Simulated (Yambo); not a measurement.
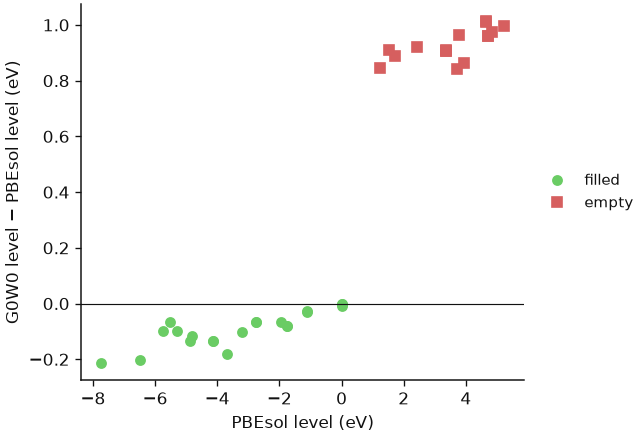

Change of each level from PBEsol to G0W0 against its PBEsol energy, both sets counted from their own valence top. Levels over 8 eV under the top or 5 eV above the conduction bottom aren't drawn.

System: zincblende BP, space group F-43m, 2 atoms in the primitive cell; cubic a = 4.538 Å. Starting point: PBEsol, PseudoDojo 0.4.1 SR PBEsol standard, no spin polarisation, no spin-orbit coupling, 4×4×4 k mesh, 1034 eV cutoff, fixed occupations (Yambo). Many-body step: G0W0 with frequency dependence of W plasmon pole, bands in the response 104, bands in the self-energy 104, cutoff of the response matrix 12 Ry and cutoff of exchange and Vxc 76 Ry.

What does G0W0 do to the gap?

Over the k points that were corrected, the smallest gap goes from 1.23 eV in PBEsol (Γ to X) to 2.08 eV in G0W0 (Γ to X), a change of +0.85 eV (+68 %).

Is the correction a rigid shift of the empty levels?

Counted from the valence top, the lowest empty level moves by +0.91 eV at Γ, +0.85 eV at X and +0.84 eV at L; over the 8 points that were corrected the shifts run from +0.84 to +0.99 eV: a spread of 0.15 eV on a mean of 0.90 eV, so one scissor shift describes this level only roughly. The top filled level also moves against the valence top, by −0.14 eV at X.

What are the quasiparticle weights at the band edges?

The quasiparticle weight (renormalisation factor) lies between 0.77 and 0.81 for the top filled and first empty levels.

| k point | PBEsol direct gap (eV) | G0W0 direct gap (eV) |
| --- | --- | --- |
| Γ | 3.36 | 4.27 |
| X | 5.37 | 6.35 |
| L | 5.48 | 6.40 |

The k mesh is coarse (spacing up to 0.60 Å⁻¹), so the values aren't converged. This k mesh misses the band edges, so its gaps are larger than the crystal's. Bands, cutoffs and mesh are finite, so these values aren't at the basis limit.

Time and hardware: the Yambo run behind this (2 atoms in its input) took 3.8 min of wall time on one thread of Intel Xeon 6975P-C (Granite Rapids). The host was shared with other jobs, which can slow a run. The ground-state run before it isn't counted.
